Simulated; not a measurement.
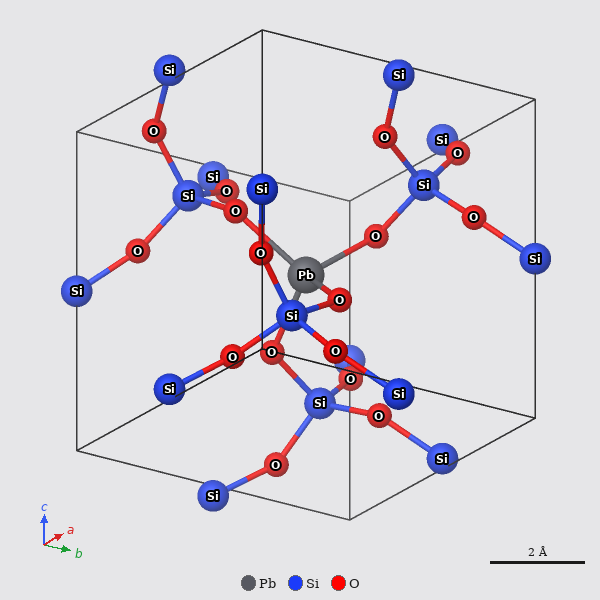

This ball-and-stick model is shown from a general direction. The frame is the supercell; atoms at its boundary are shown with their periodic copies. The host is SiO$_{2}$, in a cell of 24 sites, and the cell is neutral.

Question: Identify the point defect.

Answer: Lead on a silicon site (a substitutional impurity). It is bonded to four O in a tetrahedral arrangement at about 2.0 Å.

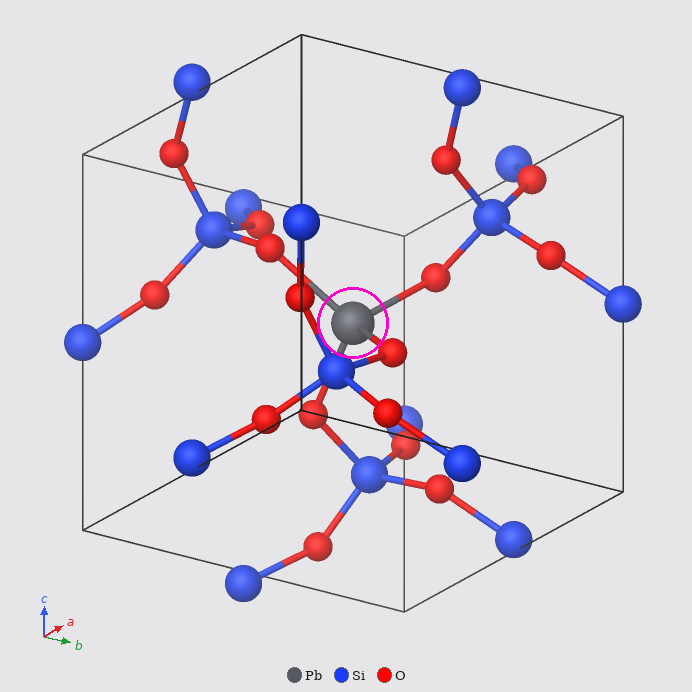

The same cell with a ring at the defect's site.

The atoms were relaxed in the host's cell with DFT PBEsol, scalar-relativistic, plane waves, PAW.

The PBEsol relaxation behind this (24 atoms in its input) took 11 s of wall time on 8 threads of Arm Neoverse V2, with a peak memory of 0.53 GiB. The machine was shared with other jobs. The program was a development build.
